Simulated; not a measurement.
# BiF₃: what the fields show

The calculation's input:

```
crystal:
  lattice:
    - [-0.1458351355, 2.7375453682, 2.8781023453]
    - [2.6458918756, 0.092016569, 2.6402506408]
    - [2.8588798233, 2.7126816114, -0.1209713787]
  atoms:
    - { symbol: Bi, position: [-0.0159860165, -0.0096032744, 0.0246546881] }
    - { symbol: F, position: [0.4964790011, 0.5061278917, 0.4909237999] }
    - { symbol: F, position: [0.2741560781, 0.2320607067, 0.2513658292] }
    - { symbol: F, position: [0.7453509373, 0.771414676, 0.7330556828] }
basis:
  ecutwfc: 420
kpoints:
  mp_grid: { grid: [8, 8, 8] }
hamiltonian:
  xc: pbe
  dispersion: d3bj
scf:
  occupations: { method: gaussian, width: 0.05 }
output:
  forces: true
  stress: true
  eigenvalues: true
  write_density: true
  write_potential: true
  elf: true
  volumetric_format: npy
```

Launched as:

```sh
dft run input.yaml --threads 1 --pin off --max-ram 2560MiB --backend cpu --events-out ev --progress --plain --runs-dir out
```

Below, planes, directions and counts refer to the conventional cell (a = 3.74 Å, b = 3.81 Å, c = 3.85 Å, α = 67.25°, β = 63.12°, γ = 62.94°).

Space group P1; changed on purpose from its base cell (all atoms moved at random (sigma 0.03 A a component), cell strained at random (sigma 0.05)); not relaxed (largest force 1.1 eV/Å); computed pressure about 23 GPa in this cell.

These are results of DFT PBE+D3(BJ), scalar-relativistic, plane waves, PAW, not measurements.

Core electrons are frozen (PAW), and the valence fields are smoothed inside the atomic spheres.

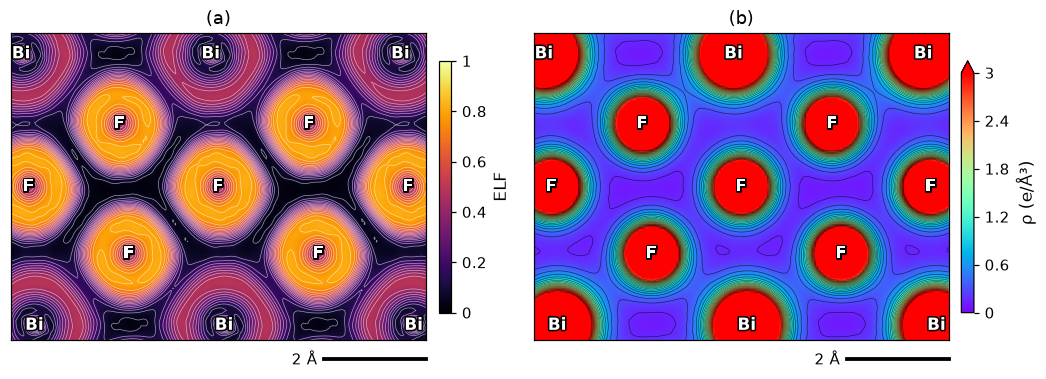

Figure 1. (a) ELF; (b) valence charge density (pseudo) on the (011̄) plane of the conventional cell.

> What do the fields say about this system?

The plane passes through Bi and F nuclei.
Bi–F (2.28 Å): ρ at the midpoint is about 0.48 e/Å³; the ELF is about 0.20 at the midpoint (no shared electron pair shows on this line).
Bi–F (2.36 Å): ρ at the midpoint is about 0.4 e/Å³; the ELF is about 0.15 at the midpoint: no localised pair shows between them.
Bi–F (2.39 Å): ρ is about 0.38 e/Å³ halfway; the ELF is about 0.15 at the midpoint: no localised pair shows between them.
Bi–F (2.63 Å): ρ at the midpoint is about 0.22 e/Å³; the ELF is about 0.10 at the midpoint; no localised pair shows between them.
Between the atoms the lowest density in this plane is 0.1 e/Å³.
The features right at Bi lie inside the PAW spheres, where the map follows smoothed inner orbitals and isn't to be read closely.

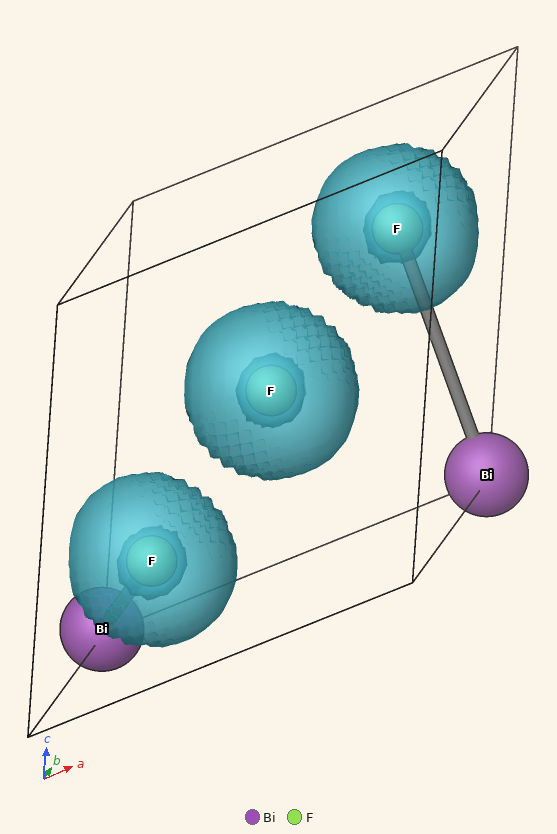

Figure 2. Isosurface of the ELF at 0.7 (cyan), seen slightly off an axis. Core shells and regions of very low density are left out. Sticks mark near contacts.

> Where are the electrons localised?

The ELF exceeds this value in three regions wrapped around F (the valence shell of each), counted in one cell of 4 atoms. Any copies at cell faces, edges or corners count once.


 Bi–F (2.34 Å): the ELF is about 0.20 at the midpoint (no shared electron pair shows on this line).

> Does the calculation give a band gap?

It is gapped, with a Kohn–Sham gap of 4.2 eV on the k-point mesh, an upper bound to the gap of this method.

Run time: the PBE+D3(BJ) single point behind this (4 atoms in its input) took 28 s on one thread of Arm Neoverse V2, with a peak memory of 0.47 GiB. The host was shared with other jobs. The program was a development build.
